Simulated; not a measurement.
BeSe

```yaml
crystal:
  lattice:
    - [5.15254, 0.00000, 0.00000]
    - [0.00000, 0.00000, -5.15254]
    - [0.00000, 5.15254, 0.00000]
  atoms:
    - { symbol: Se, position: [0.75000, 0.75000, 0.25000] }
    - { symbol: Se, position: [0.25000, 0.75000, 0.75000] }
    - { symbol: Se, position: [0.25000, 0.25000, 0.25000] }
    - { symbol: Se, position: [0.75000, 0.25000, 0.75000] }
    - { symbol: Be, position: [0.50000, 0.50000, 0.00000] }
    - { symbol: Be, position: [0.00000, 0.50000, 0.50000] }
    - { symbol: Be, position: [0.00000, 0.00000, 0.00000] }
    - { symbol: Be, position: [0.50000, 0.00000, 0.50000] }
```

Space group F-43m.

These are results of Kohn-Sham DFT of a periodic cell, HSE03, built-in PAW, not measurements.

> What will maps of the valence pseudo-density and electron localisation function show?

Be–Se (2.23 Å): ρ is about 0.6 e/Å³ halfway; the ELF peaks at about 0.90 between the atoms: a shared but strongly polarised pair.

> Does the calculation make it a metal, or give it a gap?

It is gapped, with a Kohn–Sham gap of 3.6 eV at the computed k-points, an upper bound to the gap of this method.

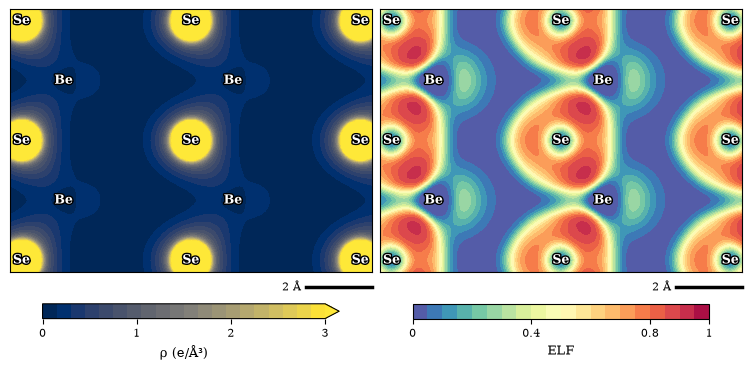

Computed valence pseudo-density and electron localisation function on the (101) plane of the conventional cell, in this order. 

Core electrons are frozen (PAW), and the valence fields are smoothed inside the atomic spheres.

Run time: a run of the HSE03 cell relaxation behind this (2 atoms in its input) needed 40 s of wall time on 2 threads of Arm Neoverse V1, with a peak memory of 0.73 GiB. Command: `dft run input.yaml --threads 2 --pin off --max-ram 5632MiB --backend cpu --events-out ev --progress --plain --runs-dir out`. The host was shared with other jobs. The program was a development build.
